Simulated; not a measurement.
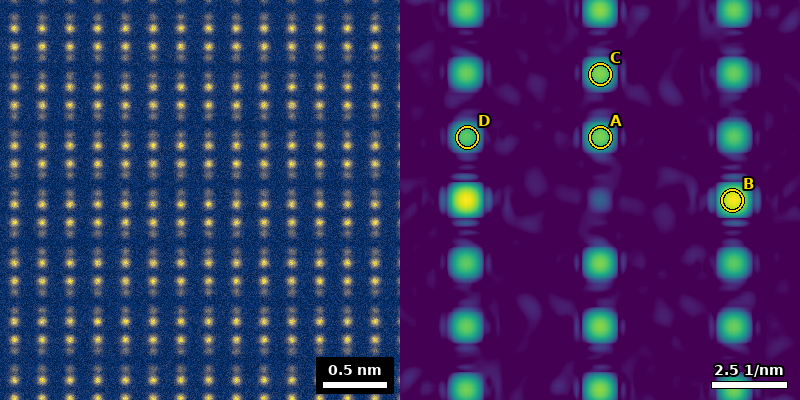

Dark-field STEM-like image of a crystal. Simulated incoherent Z contrast: every atom adds Z^1.7 spread by a probe of 0.50 Å full width; channelling and multiple scattering are left out. The probe carries 15 % of its weight in a tail 2.5 times as wide. The display is stretched by a gamma of 0.65; percentages refer to the linear signal. Shot noise was added.

The right panel is the modulus of the image's Fourier transform on a logarithmic scale.

### Which lattice spacings do the marked spots stand for, and what angle do A and B enclose?

A: 4.7 Å, B: 2.2 Å, C: 2.3 Å, D: 2.0 Å; A and B enclose about 90°.

The crystal is SiNi (Pmmn, No. 59) along [110]; the spots are (0 0 -1), (1 -1 0), (0 0 -2) and (-1 1 -1). Model: the input geometry of an electronic-structure calculation (not necessarily at equilibrium).

The run behind this (4 atoms in its input) took 6.3 s on 2 threads (processor not recorded). The program was a development build.
